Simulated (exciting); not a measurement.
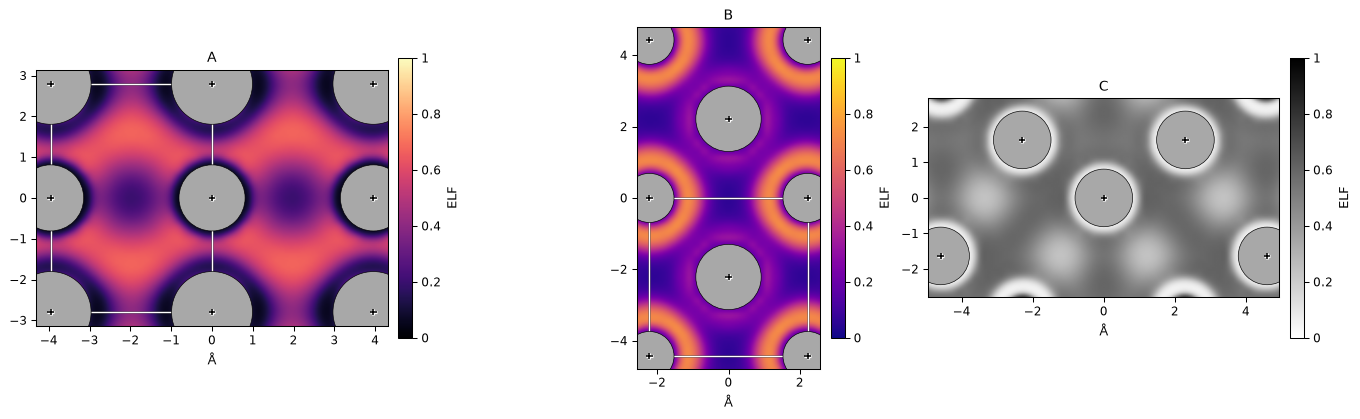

The electron localisation function of 3 systems, each on a plane through atoms (crosses mark nuclei in the plane; grey discs cover the cores).

Computed with Kohn-Sham DFT of a periodic cell, PBEsol, all-electron LAPW+lo, shipped species files in exciting sodium.

System 1: TiAl3, the (110) plane of the conventional cell. Space group Pm-3m; a cell that goes back to a database of computed crystals (as listed there, or changed since), not necessarily the ambient phase.

System 2: Ga3Se, the (001) plane of the conventional cell. Space group Pm-3m; a cell that goes back to a database of computed crystals (as listed there, or changed since), not necessarily the ambient phase.

```cif
data_structure
_symmetry_space_group_name_H-M 'P 1'
_symmetry_Int_Tables_number 1
_cell_length_a 4.4325
_cell_length_b 4.4325
_cell_length_c 4.4325
_cell_angle_alpha 90.000
_cell_angle_beta 90.000
_cell_angle_gamma 90.000
_cell_volume 87.08
loop_
_atom_site_label
_atom_site_type_symbol
_atom_site_fract_x
_atom_site_fract_y
_atom_site_fract_z
_atom_site_occupancy
Se1 Se 0.00000 0.00000 0.00000 1
Ga1 Ga 0.50000 0.50000 0.00000 1
Ga2 Ga 0.50000 0.00000 0.50000 1
Ga3 Ga 0.00000 0.50000 0.50000 1
```

System 3: Al, the (110) plane of the conventional cell. Space group P6₃/mmc; a cell that goes back to a database of computed crystals (as listed there, or changed since), not necessarily the ambient phase.

```
CELL_PARAMETERS angstrom
2.82708 0.00000 0.00000
-1.41354 2.44832 0.00000
0.00000 0.00000 9.18599
ATOMIC_POSITIONS crystal
Al 0.66667 0.33333 0.75000
Al 0.00000 0.00000 0.50000
Al 0.33333 0.66667 0.25000
Al 0.00000 0.00000 0.00000
```

> Match each panel to its system.

Panel A is system 1, TiAl3: the plane holds Ti and Al. Ti–Al (2.80 Å): the ELF is about 0.35 at the midpoint. Panel B is system 2, Ga3Se: the plane holds Se and Ga. Ga–Se (3.13 Å): the ELF peaks at about 0.70 in the valence shell of Se, 1.1 Å from its nucleus, and is about 0.30 at the midpoint. Panel C is system 3, Al: the plane holds Al. Al–Al (2.82 Å): the ELF reaches about 0.60 near the midpoint.

Run times: 3 timed runs behind this (PBEsol single point; inputs of 4 atoms) needed 4.4 to 14 min of wall time each, on one thread of Arm Neoverse V1 or Intel Xeon at 2.5 GHz (Skylake/Cascade Lake). Launch command: `OMP_NUM_THREADS=1 exciting_smp`. The hosts were shared with other jobs.
